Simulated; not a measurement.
## What a change does: single-point calculation on BN

System: BN (R3m, 6 atoms in the cell).
Method of run 1: DFT PBE+D3(BJ), scalar-relativistic, plane waves, PAW, no spin polarisation.

The structure derives from a Materials Project entry. Text and figures count atoms from 1; the logs count them from 0 in places.

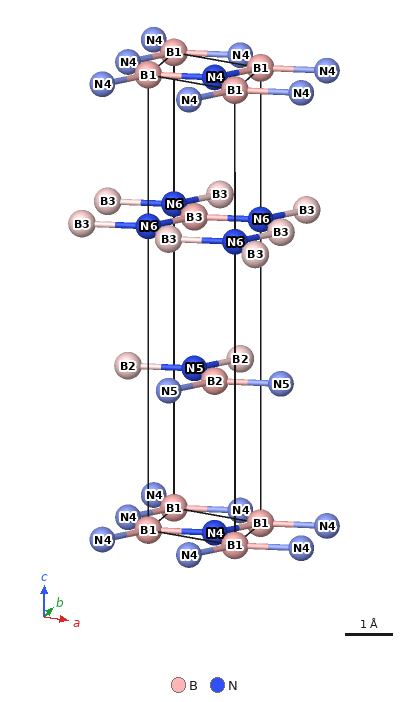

**Figure 1.** The structure as given in the input (ball-and-stick view of the cell of the calculation, seen slightly off an axis; neighbours outside the cell are drawn fainter; atoms are numbered from 1 in the order of the input). Near neighbours in the crystal (not all of them lie inside the picture): B has 3 N at 1.45 Å; N has 3 B at 1.45 Å.

Input, run 1:
```yaml
crystal:
  lattice:
    - [2.5061138137, 0.0, 0.0]
    - [-1.2530569069, 2.1703582275, 0.0]
    - [0.0, 0.0, 9.884651281]
  atoms:
    - { symbol: B, position: [0.0, 0.0, 0.0003024559] }
    - { symbol: B, position: [0.6666666667, 0.3333333333, 0.3336357892] }
    - { symbol: B, position: [0.3333333333, 0.6666666667, 0.6669691226] }
    - { symbol: "N", position: [0.6666666667, 0.3333333333, 0.0005978774] }
    - { symbol: "N", position: [0.3333333333, 0.6666666667, 0.3339312108] }
    - { symbol: "N", position: [0.0, 0.0, 0.6672645441] }
basis:
  ecutwfc: 420
kpoints:
  mp_grid: { grid: [12, 12, 4] }
  band_path: { path: [VBM, CBM], npoints: 2 }
hamiltonian:
  xc: pbe
  dispersion: d3bj
scf:
  occupations: { method: gaussian, width: 0.02 }
output:
  forces: true
  stress: true
  eigenvalues: true
checkpoint:
  read: start.run
  write: ck
  compress: false
  write_wavefunctions: false
  write_every: 100000
```

Launched with:
```bash
dft run input.yaml --threads 1 --pin off --max-ram 2560MiB --backend cpu --events-out ev --progress --plain --runs-dir out
```

Hardware: 1 thread of Arm Neoverse V2, 24 GiB of memory available, shared host.

Output, shortened to warnings, some set-up lines, iterations and results (run 1):
```
Basis set: ecut = 420 eV, 1035 PW (Γ), exchange–correlation on 36×36×144 points (8 copies of the dense FFT grid, shifted against one another)
Symmetry: 18 space group operations
k-points: 69 of 576 (time reversal used)
Initial density: read from a saved state, or passed on in memory by an earlier SCF of this step, an earlier step, the calling program or the single point that the run made first
[...]
SCF iter   1: F=—  HF=-1628.060545 eV  |F-HF|=—  |Δ(HF+E_count)|=         —  Δρ=7.18e-7  dr2=1.81e-10  ethr=2.04e-8  ⟨swp⟩=3.5  Hψ=10624  notcnv=0
SCF iter   2: F=-1628.060545 eV  HF=-1628.060545 eV  |F-HF|=3.50e-11  |Δ(HF+E_count)|=  4.80e-11  Δρ=2.47e-7  dr2=1.48e-11  ethr=1.00e-12  ⟨swp⟩=5.4  Hψ=4578  notcnv=0
SCF 1 converged in 2 iterations: F = -1628.060545 eV  dr2 = 1.48e-11
NSCF: frozen V_eff on 34 k-points
NSCF: frozen V_eff on 34 k-points
NSCF: frozen V_eff on 34 k-points
NSCF: frozen V_eff on 26 k-points
NSCF: frozen V_eff on 19 k-points
NSCF: frozen V_eff on 26 k-points
NSCF: frozen V_eff on 23 k-points
NSCF: frozen V_eff on 12 k-points
NSCF: frozen V_eff on 23 k-points
NSCF: frozen V_eff on 14 k-points
NSCF: frozen V_eff on 7 k-points
NSCF: frozen V_eff on 30 k-points
NSCF: frozen V_eff on 16 k-points
NSCF: frozen V_eff on 21 k-points
NSCF: frozen V_eff on 20 k-points
NSCF: frozen V_eff on 17 k-points
NSCF: frozen V_eff on 8 k-points
NSCF: frozen V_eff on 17 k-points
NSCF: frozen V_eff on 16 k-points
NSCF: frozen V_eff on 8 k-points
NSCF: frozen V_eff on 7 k-points
NSCF: frozen V_eff on 7 k-points
NSCF: frozen V_eff on 6 k-points
NSCF: frozen V_eff on 7 k-points
NSCF: frozen V_eff on 7 k-points
NSCF: frozen V_eff on 20 k-points
NSCF: frozen V_eff on 10 k-points
NSCF: frozen V_eff on 7 k-points
NSCF: frozen V_eff on 7 k-points
NSCF: frozen V_eff on 7 k-points
NSCF: frozen V_eff on 7 k-points
NSCF: frozen V_eff on 7 k-points
NSCF: frozen V_eff on 7 k-points
NSCF: frozen V_eff on 20 k-points
NSCF: frozen V_eff on 10 k-points
NSCF: frozen V_eff on 7 k-points
NSCF: frozen V_eff on 7 k-points
NSCF: frozen V_eff on 7 k-points
NSCF: frozen V_eff on 7 k-points
NSCF: frozen V_eff on 7 k-points
NSCF: frozen V_eff on 7 k-points
NSCF: frozen V_eff on 7 k-points
NSCF: frozen V_eff on 7 k-points
NSCF: frozen V_eff on 13 k-points
NSCF: frozen V_eff on 7 k-points
NSCF: frozen V_eff on 7 k-points
NSCF: frozen V_eff on 7 k-points
NSCF: frozen V_eff on 7 k-points
NSCF: frozen V_eff on 7 k-points
NSCF: frozen V_eff on 7 k-points
NSCF: frozen V_eff on 7 k-points
NSCF: frozen V_eff on 7 k-points
NSCF: frozen V_eff on 7 k-points
NSCF: frozen V_eff on 7 k-points
NSCF: frozen V_eff on 3 k-points
SCF converged after 2 iterations
Free energy (F): -1628.060545 eV
Harris-Foulkes:  -1628.060545 eV  (|F-HF|=3.50e-11)
Internal energy: -1628.060545 eV  (E = F + TS)
E sigma→0 (E₀):  -1628.060545 eV
Fermi energy:    6.899423 eV
--- Per-component energies (eV) ---
  E_band       = -55.337460
  E_kinetic    = 549.972581
  E_local      = -1026.903957  (includes V_loc(G=0)·N_el)
  E_nonlocal   = 173.404432
  E_hartree    = 329.912406
  E_xc         = -276.581447
  E_vxc        = -343.150995  (∫ρ·V_xc dr)
  E_paw        = -620.415429  (= ΣΔE_a)
  E_vpaw       = -68.484628  (= ΣTr[D̂ρ^β])
  E_aug_tail   = 0.000300  (compensation charges beyond the density's cutoff)
  E_ewald      = -756.595544
  E_disp       = -0.853887  (pairwise vdW)
  E_smearing   = -0.000000  (= −TS)
  E_closure    = -0.000000  (closes the sum)
  Σ components = -1628.060545   (vs F -1628.060545, Δ=0.00e0)
--- Forces (eV/Å), atoms counted from 1 ---
[...]
```

Run 2 used a changed input.

The two runs side by side:

| quantity | run 1 | run 2 |
| --- | --- | --- |
| outcome | converged | converged |
| free energy per atom (eV) | −271.3434 | −271.3429 |
| gap on the mesh (eV) | 4.24 | 3.95 |
| pressure (GPa) | −0.01 | 0.01 |
| largest force (eV/Å) | 0.000 | 0.003 |
| irreducible k-points | 69 | 292 |
| plane waves at Γ | 1035 | 1047 |
| wall time (shared host) | 26 s | 59 s |

Which change of the input explains these differences?

The change (lines with − go, lines with + come):
```diff
-    - [0.0, 0.0, 9.884651281]
+    - [0.5930790769, 0.0, 9.884651281]
```

With the same functional and potentials, run 2 lies 0.50 meV per atom higher. The gap on the mesh goes from 4.24 to 3.95 eV. The irreducible k-points go from 69 to 292. The plane waves at Γ go from 1035 to 1047. On the same kind of shared host run 2 took about 2.3 times as long.

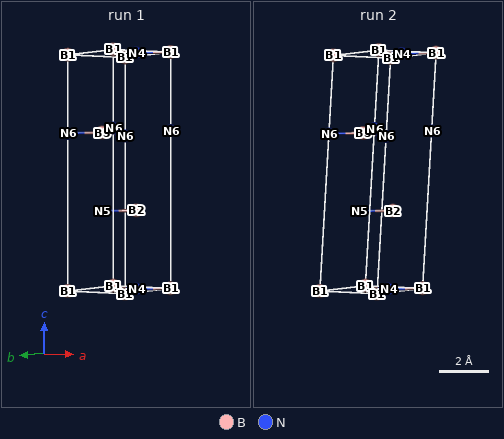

**Figure 2.** The two input geometries at one scale (ball-and-stick view of the cell of the calculation, seen at an oblique angle). The atoms keep their places relative to the cell (all moves are under 0.005 Å). The drawn cell changes at constant volume: a = b stay at 2.506 Å, c 9.885 → 9.902 Å (+0.2 %), α 90.0° → 91.7°, β 90.0° → 86.6°.

Output, shortened to warnings, some set-up lines, iterations and results (run 2):
```
Basis set: ecut = 420 eV, 1047 PW (Γ), exchange–correlation on 36×36×144 points (8 copies of the dense FFT grid, shifted against one another)
Symmetry: 3 space group operations
k-points: 292 of 576 (time reversal used)
Initial density: read from a saved state, or passed on in memory by an earlier SCF of this step, an earlier step, the calling program or the single point that the run made first
[...]
SCF iter   1: F=—  HF=-1628.057550 eV  |F-HF|=—  |Δ(HF+E_count)|=         —  Δρ=1.59e-7  dr2=7.97e-12  ethr=1.70e-8  ⟨swp⟩=3.6  Hψ=45130  notcnv=0
SCF iter   2: F=-1628.057550 eV  HF=-1628.057550 eV  |F-HF|=2.50e-12  |Δ(HF+E_count)|=   1.61e-9  Δρ=9.15e-8  dr2=3.02e-12  ethr=1.00e-12  ⟨swp⟩=3.1  Hψ=10940  notcnv=0
SCF iter   3: F=-1628.057550 eV  HF=-1628.057550 eV  |F-HF|=0.00e0  |Δ(HF+E_count)|=  1.14e-12  Δρ=5.64e-8  dr2=1.07e-12  ethr=1.00e-12  ⟨swp⟩=1.0  Hψ=5256  notcnv=0
SCF iter   4: F=-1628.057550 eV  HF=-1628.057550 eV  |F-HF|=4.55e-13  |Δ(HF+E_count)|=    0.00e0  Δρ=3.85e-8  dr2=4.82e-13  ethr=1.00e-12  ⟨swp⟩=1.0  Hψ=5256  notcnv=0
SCF iter   5: F=-1628.057550 eV  HF=-1628.057550 eV  |F-HF|=6.82e-13  |Δ(HF+E_count)|=  2.27e-13  Δρ=2.57e-8  dr2=2.05e-13  ethr=1.00e-12  ⟨swp⟩=1.0  Hψ=5256  notcnv=0
SCF iter   6: F=-1628.057550 eV  HF=-1628.057550 eV  |F-HF|=4.55e-13  |Δ(HF+E_count)|=  2.27e-13  Δρ=2.07e-8  dr2=1.35e-13  ethr=1.00e-12  ⟨swp⟩=1.1  Hψ=11963  notcnv=0
SCF 1 converged in 6 iterations: F = -1628.057550 eV  dr2 = 1.35e-13
NSCF: frozen V_eff on 112 k-points
NSCF: frozen V_eff on 112 k-points
NSCF: frozen V_eff on 112 k-points
NSCF: frozen V_eff on 112 k-points
NSCF: frozen V_eff on 111 k-points
NSCF: frozen V_eff on 32 k-points
NSCF: frozen V_eff on 96 k-points
NSCF: frozen V_eff on 44 k-points
NSCF: frozen V_eff on 31 k-points
NSCF: frozen V_eff on 40 k-points
NSCF: frozen V_eff on 29 k-points
NSCF: frozen V_eff on 28 k-points
NSCF: frozen V_eff on 38 k-points
NSCF: frozen V_eff on 21 k-points
NSCF: frozen V_eff on 17 k-points
NSCF: frozen V_eff on 30 k-points
NSCF: frozen V_eff on 19 k-points
NSCF: frozen V_eff on 18 k-points
NSCF: frozen V_eff on 43 k-points
NSCF: frozen V_eff on 35 k-points
NSCF: frozen V_eff on 18 k-points
NSCF: frozen V_eff on 28 k-points
NSCF: frozen V_eff on 18 k-points
NSCF: frozen V_eff on 9 k-points
NSCF: frozen V_eff on 4 k-points
NSCF: frozen V_eff on 5 k-points
NSCF: frozen V_eff on 7 k-points
NSCF: frozen V_eff on 2 k-points
NSCF: frozen V_eff on 3 k-points
SCF converged after 6 iterations
Free energy (F): -1628.057550 eV
Harris-Foulkes:  -1628.057550 eV  (|F-HF|=4.55e-13)
Internal energy: -1628.057550 eV  (E = F + TS)
E sigma→0 (E₀):  -1628.057550 eV
Fermi energy:    6.843525 eV
--- Per-component energies (eV) ---
  E_band       = -55.322885
  E_kinetic    = 549.981354
  E_local      = -1026.932694  (includes V_loc(G=0)·N_el)
  E_nonlocal   = 173.406783
  E_hartree    = 329.929942
  E_xc         = -276.583073
  E_vxc        = -343.153045  (∫ρ·V_xc dr)
  E_paw        = -620.416270  (= ΣΔE_a)
  E_vpaw       = -68.485463  (= ΣTr[D̂ρ^β])
  E_aug_tail   = 0.000298  (compensation charges beyond the density's cutoff)
  E_ewald      = -756.590007
  E_disp       = -0.853882  (pairwise vdW)
  E_smearing   = -0.000000  (= −TS)
  E_closure    = -0.000000  (closes the sum)
  Σ components = -1628.057550   (vs F -1628.057550, Δ=0.00e0)
--- Forces (eV/Å), atoms counted from 1 ---
  atom   1  B      0.00081605    -0.00051177     0.00297846
  atom   2  B      0.00081605    -0.00051177     0.00297846
  atom   3  B      0.00081605    -0.00051177     0.00297846
  atom   4  N     -0.00081605     0.00051178    -0.00297849
  atom   5  N     -0.00081605     0.00051178    -0.00297849
  atom   6  N     -0.00081605     0.00051178    -0.00297849
  max |Σ_I F_I| component: 1.03e-7 eV/Å
--- Stress (GPa, compression-positive) ---
       -0.038714      -0.186377      -0.296585
       -0.186377      -0.010398       0.074725
       -0.296585       0.074724       0.080694
  P = ⅓ Tr σ = 0.0105 GPa (0.105 kbar)
```
